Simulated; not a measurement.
**Al₂O₃: 9 runs along one coordinate**

System: Al₂O₃ (P1, 10 atoms in the cell).
Method: DFT PBE, scalar-relativistic, plane waves, PAW, no spin polarisation.

The 9 runs differ only in the geometry, by a shift of atoms along one path in a fixed cell. The shift s is measured from run 5: Al1 moves along the Cartesian direction (0.50, −0.74, 0.45). The structure derives from an entry of the Crystallography Open Database.

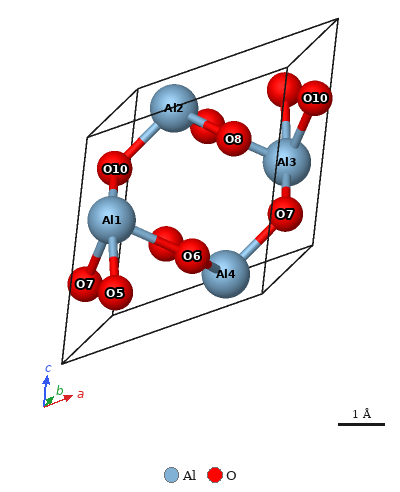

Figure 1. The structure of run 5 (ball-and-stick view of the reduced cell, seen slightly off an axis; atoms are numbered from 1 in the order of the input). An atom can appear more than once, as a periodic image.

### Input of run 5
```yaml
crystal:
  lattice:
    - [2.4043544273, 1.3881546758, 4.3744828259]
    - [-2.4043544273, 1.3881546758, 4.3744828259]
    - [0.0, -2.7763093516, 4.3744828259]
  atoms:
    - { symbol: Al, position: [0.853776792, 0.8468892085, 0.8592168388] }
    - { symbol: Al, position: [0.6478520683, 0.6478520683, 0.6478520683] }
    - { symbol: Al, position: [0.1478520683, 0.1478520683, 0.1478520683] }
    - { symbol: Al, position: [0.3521479317, 0.3521479317, 0.3521479317] }
    - { symbol: O, position: [0.0561765926, 0.4438234074, 0.75] }
    - { symbol: O, position: [0.75, 0.0561765926, 0.4438234074] }
    - { symbol: O, position: [0.4438234074, 0.75, 0.0561765926] }
    - { symbol: O, position: [0.9438234074, 0.5561765926, 0.25] }
    - { symbol: O, position: [0.25, 0.9438234074, 0.5561765926] }
    - { symbol: O, position: [0.5561765926, 0.25, 0.9438234074] }
basis:
  ecutwfc: 420
kpoints:
  mp_grid: { grid: [6, 6, 6] }
hamiltonian:
  xc: pbe
scf:
  occupations: { method: gaussian, width: 0.05 }
output:
  forces: true
  stress: true
  eigenvalues: true
```

Command:
```bash
dft run input.yaml --threads 2 --pin off --max-ram 5120MiB --backend cpu --events-out ev --progress --plain --runs-dir out
```

Run 7 differs from it as follows:
```diff
-    - { symbol: Al, position: [0.853776792, 0.8468892085, 0.8592168388] }
+    - { symbol: Al, position: [0.8554105437, 0.8416146933, 0.8663069739] }
```

### Results, with one run withheld

```csv
run,shift s of Al1 (Å),"free energy per atom, from the lowest run given (meV)",pressure (GPa),gap on the mesh (eV),force along the path (eV/Å)
1,−0.1333,8.29,0.37,5.80,1.686
2,−0.1000,3.59,0.17,5.82,1.137
3,−0.0666,0.72,0.05,5.84,0.578
4,−0.0166,0.00,0.04,5.84,−0.303
5,0.0000,0.76,0.08,5.83,−0.615
6,0.0167,2.06,0.14,5.81,−0.943
7,0.0334,?,?,?,?
8,0.0500,6.35,0.35,5.76,−1.644
9,0.0667,9.41,0.49,5.73,−2.025
```

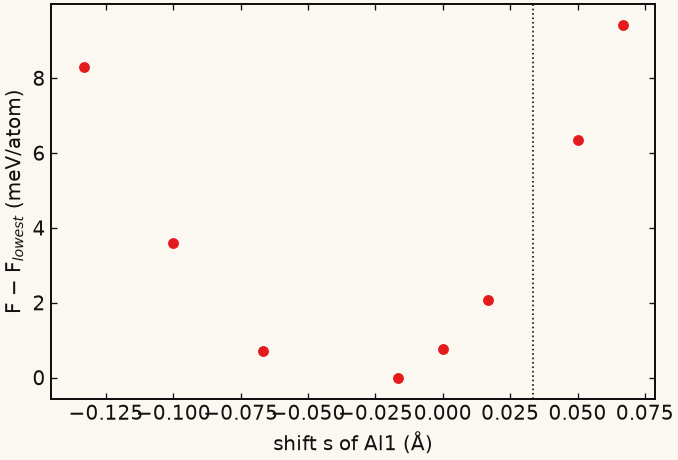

Figure 2. Free energy per atom of the runs given; the dotted line marks run 7.

What should run 7 give?

A cubic polynomial in the coordinate, fitted to the 8 runs given, misses them by at most 0.02 meV per atom. With x = s + 0.0229, it reads F = −0.17658 + 19.174 x + 928.6 x² + 552.71 x³ (meV per atom). At run 7 it gives 3.94 meV per atom, and the run itself gives 3.92. The slope of the fit gives a force −dF/ds of −1.290 eV/Å along the path (summed over the atoms that move), and the printed forces give −1.286 eV/Å. The fit has its minimum at s = −0.0333 Å. The gap on the mesh lies between 5.73 eV (run 9) and 5.84 eV (run 3); run 7 has 5.78 eV. These are gaps of this functional on this mesh, which can miss the band edges; they aren't the measured gap.

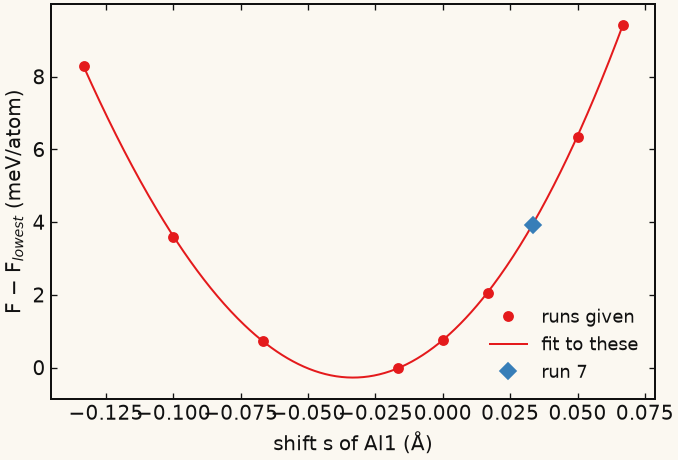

Figure 3. The fit and the withheld run.

### Output, shortened to warnings, some set-up lines, iterations and results (run 7)
```
Basis set: ecut = 420 eV, 1707 PW (Γ), exchange–correlation on 72×72×72 points (8 copies of the dense FFT grid, shifted against one another)
Symmetry: 1 space group operations
k-points: 112 of 216 (time reversal used)
Initial density: superposition of atomic densities (neutral atoms: chi_scale 0, normalization atom), corrected by the library's trained network
[...]
SCF iter   1: F=—  HF=-5569.564867 eV  |F-HF|=—  |Δ(HF+E_count)|=         —  Δρ=1.68e-3  dr2=1.27e-3  ethr=1.77e-3  ⟨swp⟩=7.8  Hψ=20479  notcnv=0  defer=94
SCF iter   2: F=—  HF=-5569.566512 eV  |F-HF|=—  |Δ(HF+E_count)|=   1.64e-3  Δρ=8.77e-4  dr2=2.96e-4  ethr=2.65e-6  ⟨swp⟩=2.0  Hψ=7428  notcnv=0  defer=211
SCF iter   3: F=—  HF=-5569.567117 eV  |F-HF|=—  |Δ(HF+E_count)|=   6.05e-4  Δρ=2.55e-4  dr2=3.48e-5  ethr=6.16e-7  ⟨swp⟩=2.0  Hψ=5364  notcnv=0  defer=127
SCF iter   4: F=—  HF=-5569.567178 eV  |F-HF|=—  |Δ(HF+E_count)|=   6.13e-5  Δρ=5.92e-5  dr2=1.72e-6  ethr=7.25e-8  ⟨swp⟩=2.0  Hψ=5383  notcnv=0  defer=127
SCF iter   5: F=—  HF=-5569.567179 eV  |F-HF|=—  |Δ(HF+E_count)|=   1.19e-6  Δρ=2.85e-5  dr2=4.96e-7  ethr=3.57e-9  ⟨swp⟩=2.0  Hψ=5672  notcnv=0  defer=127
SCF iter   6: F=-5569.567179 eV  HF=-5569.567179 eV  |F-HF|=4.72e-9  |Δ(HF+E_count)|=   2.90e-8  Δρ=6.59e-6  dr2=1.86e-8  ethr=2.08e-10  ⟨swp⟩=9.3  Hψ=18616  notcnv=0
SCF 1 converged in 6 iterations: F = -5569.567179 eV  dr2 = 1.86e-8
SCF converged after 6 iterations
Free energy (F): -5569.567179 eV
Harris-Foulkes:  -5569.567179 eV  (|F-HF|=4.72e-9)
Internal energy: -5569.567179 eV  (E = F + TS)
E sigma→0 (E₀):  -5569.567179 eV
Fermi energy:    10.308750 eV
--- Per-component energies (eV) ---
  E_band       = 53.157948
  E_kinetic    = 1178.381484
  E_local      = -2008.076103  (includes V_loc(G=0)·N_el)
  E_nonlocal   = 323.456162
  E_hartree    = 743.685437
  E_xc         = -612.292220
  E_vxc        = -695.385999  (∫ρ·V_xc dr)
  E_paw        = -2821.011976  (= ΣΔE_a)
  E_vpaw       = -232.606122  (= ΣTr[D̂ρ^β])
  E_aug_tail   = 0.015142  (compensation charges beyond the density's cutoff)
  E_ewald      = -2373.725105
  E_smearing   = -0.000000  (= −TS)
  E_closure    = -0.000000  (closes the sum)
  Σ components = -5569.567179   (vs F -5569.567179, Δ=0.00e0)
--- Forces (eV/Å), atoms counted from 1 ---
  atom   1  Al    -0.66256972     0.96449566    -0.53513132
  atom   2  Al    -0.07897888    -0.03208265     0.25369778
  atom   3  Al     0.17512475    -0.23151779    -0.14065339
  atom   4  Al     0.19160478    -0.03513651     0.14655646
  atom   5  O      0.01343350    -0.06423323     0.03764019
  atom   6  O      0.01910784     0.00267045    -0.02025277
  atom   7  O      0.04271260    -0.07720416     0.02632878
  atom   8  O      0.23242815    -0.34491018     0.23368484
  atom   9  O      0.01699465    -0.11285562     0.00422889
  atom  10  O      0.05013278    -0.06921864    -0.00610240
  max |Σ_I F_I| component: 9.54e-6 eV/Å
--- Stress (GPa, compression-positive) ---
        0.725663      -0.838764       0.360238
       -0.838764       0.106783      -0.816008
        0.360236      -0.816029      -0.136478
  P = ⅓ Tr σ = 0.2320 GPa (2.320 kbar)
```

Timing: 9 timed runs behind this (PBE single point; inputs of 10 atoms) took 7 to 8.7 s of wall time each (median 7.4 s), on 2 threads of Intel Xeon 6975P-C (Granite Rapids). The hosts were shared with other jobs. The program was a development build.
